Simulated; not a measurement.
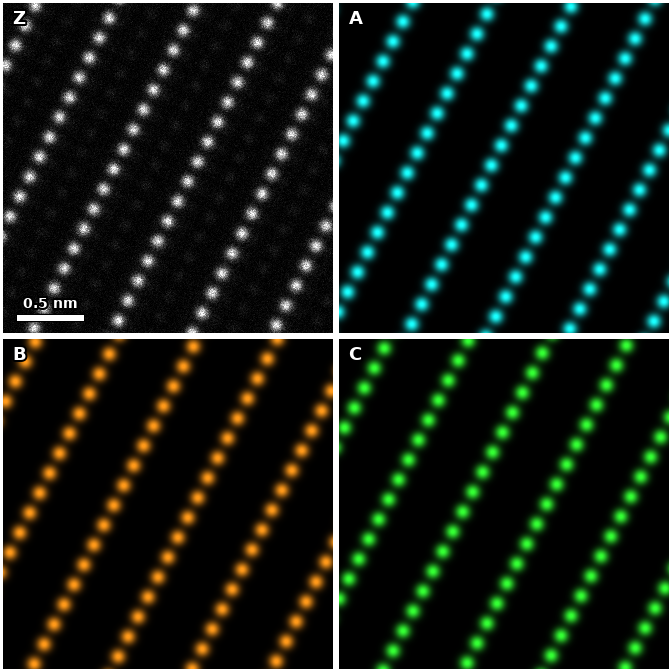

NaSnN (P6_3mc, No. 186) along [210]. Panel Z: Simulated incoherent Z contrast: every atom adds Z^1.8 spread by a probe of 0.71 Å full width; channelling and multiple scattering are left out. The probe carries 15 % of its weight in a tail 2.5 times as wide. Shot noise was added. The other panels are simulated element maps (the number of atoms of one element along the beam, blurred by 0.9 Å; each on its own scale, no channelling). Structure used: the end point of a relaxation with the program, DFT PBE+D3(BJ), scalar-relativistic, plane waves, PAW.

```xyz
6
Lattice="3.3286 0.0000 0.0000 -1.6643 2.8827 0.0000 0.0000 0.0000 10.7541" Properties=species:S:1:pos:R:3 pbc="T T T"
Na    0.0000    1.9218    2.6436
Na    1.6643    0.9609    8.0207
Sn    0.0000    0.0000   10.7420
Sn    0.0000    0.0000    5.3649
N     1.6643    0.9609    1.0748
N     0.0000    1.9218    6.4518
```

Which element does each lettered map show?

A: Na, B: Sn, C: N. The projected cell (1.66 × 10.75 Å, 90°) holds 6 columns: 2 of Na, 2 of Sn and 2 of N. No column is shared by two of the mapped elements.

Cost: the PBE+D3(BJ) cell relaxation behind this (6 atoms in its input) took 88 s on one thread of Arm Neoverse V2. Launch command: `dft run input.yaml --threads 1 --pin off --max-ram 2560MiB --backend cpu --events-out ev --progress --plain --runs-dir out`. The host was shared with other jobs. The program was a development build.
